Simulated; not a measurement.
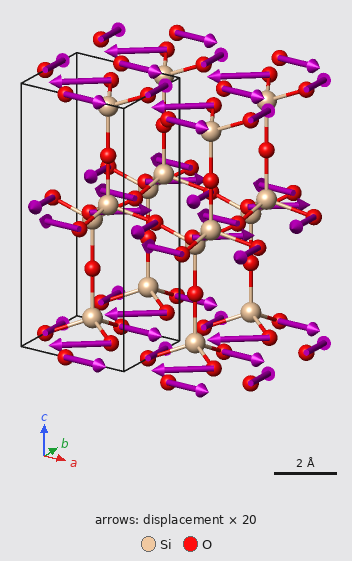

A relaxation of a crystal of SiO2 (set up in P6_322). The starting structure is drawn; purple arrows show the displacements (the part carried along by the change of the cell is left out), 20 times their true length.

Style: ball-and-stick. Shown: the cell of the calculation, repeated 2 × 2 × 1 with one cell outlined, slightly off an axis.

Case: volume × 1.06, shape and atoms relaxed.

Theory: DFT PBE, scalar-relativistic, plane waves, PAW. Set-up: plane-wave cutoff 420 eV; k-point mesh 6 × 6 × 4; occupations gaussian; smearing width 0.02 eV; no spin polarisation; cell relaxed at fixed volume; force threshold 0.01 eV/Å; at most 30 steps.

**Which element moves most?**

Oxygen: up to 0.10 Å, against 0.00 Å for silicon.

**What happened in the run?**

The largest moves relative to the cell, 0.10 Å, are those of O atoms. Si stays in place. The drawn cell changes at constant volume: a = b 5.220 → 5.241 Å (+0.4 %), c 8.727 → 8.659 Å (−0.8 %). Near-neighbour distances that change, for instance: O–Si 1.641 → 1.626 Å. Bond angles that change, for instance: Si–O–Si 155.4° → 162.5°. The space group stays P6_322 (No. 182). The energy falls by 58.5 meV per cell of the calculation in 3 accepted moves (5 points after the start). The largest force component goes from 0.21 to 0.0062 eV/Å. Pressure: −4.91 GPa at the start and −2.00 GPa at the end. The line search rejected the trial step at point 2 of the run, counted from 0. The SCF was repeated once at an unchanged geometry on a basis and grid sized afresh for the cell, which shifted the energy by 0.1 meV per cell of the calculation at most. Cost: 50 s on 2 threads of Intel(R) Xeon(R) Platinum 8259CL CPU @ 2.50GHz (Skylake/Cascade Lake), with other jobs on the host, peak memory 0.57 GiB.
